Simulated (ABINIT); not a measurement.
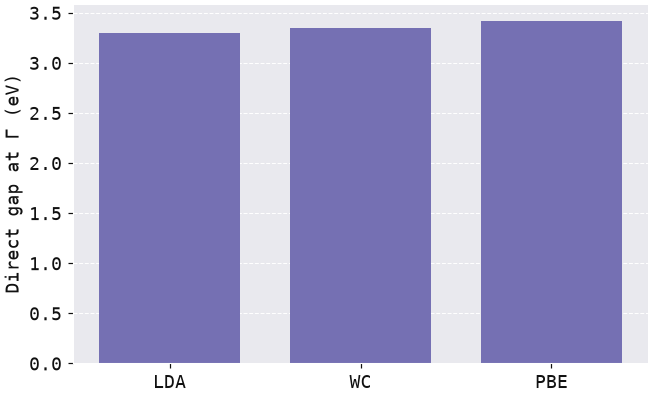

Direct gap at Γ, by several methods on one cell of cubic perovskite-type BaZrO₃, space group Pm-3m (No. 221), 5 atoms in the cell; cubic a = 4.191 Å. All runs are without spin-orbit coupling and carry no moments. The cell is at 4 GPa in PBE. The smallest gap is indirect or lies off these points.

| method | program | Γ (eV) |
| --- | --- | --- |
| LDA | ABINIT | 3.30 |
| WC | ABINIT | 3.35 |
| PBE | ABINIT | 3.42 |

One method is left out: r2SCAN. Predict its row. It was run as: r2SCAN, JTH PAW PBE v2.0, 5×5×5 k mesh, 762 eV cutoff, Fermi-Dirac smearing of 0.05 eV (ABINIT 10.8.3 (patched build)).

A meta-GGA of this kind opens the gap over the LDA and GGA values shown, the highest of which is 3.42 eV (PBE) at Γ. r2SCAN gives 3.95 eV at Γ, which is +0.53 eV from PBE at Γ.

How do the methods rank at Γ?

From low to high: LDA 3.30, WC 3.35, PBE 3.42, r2SCAN 3.95 eV. Too close to rank are LDA against WC (different potentials and meshes).

Settings. LDA: JTH PAW LDA v2.0, 8×8×8 k mesh, 626 eV cutoff, Fermi-Dirac smearing of 0.05 eV (ABINIT). WC: JTH PAW PBE v2.0, 6×6×6 k mesh, 626 eV cutoff, Fermi-Dirac smearing of 0.05 eV (ABINIT 10.8.3 (patched build)). PBE: JTH PAW PBE v2.0, 8×8×8 k mesh, 626 eV cutoff, Fermi-Dirac smearing of 0.05 eV (ABINIT).

These are four of the 14 methods that were run on this cell. LDA, GGA and most meta-GGA functionals understate gaps. WC and r2SCAN: the PAW data sets were made with another functional. Over all k points computed the smallest gap is 3.08 eV in LDA, 3.13 eV in WC, 3.20 eV in PBE and 3.82 eV in r2SCAN, and such a mesh can miss a smaller one.

Wall-clock times with 5 atoms in the input: LDA single point, 71 s; PBE single point, 76 s; r2SCAN single point, 88 s; WC band structure, 2.6 min. They ran on one thread of Arm Neoverse V2 or Intel Xeon at 2.7 GHz. Launch command: `abinit run.abi > log 2>&1`. Each time covers all that its run computed. The hosts were shared with other jobs, which can slow a run.
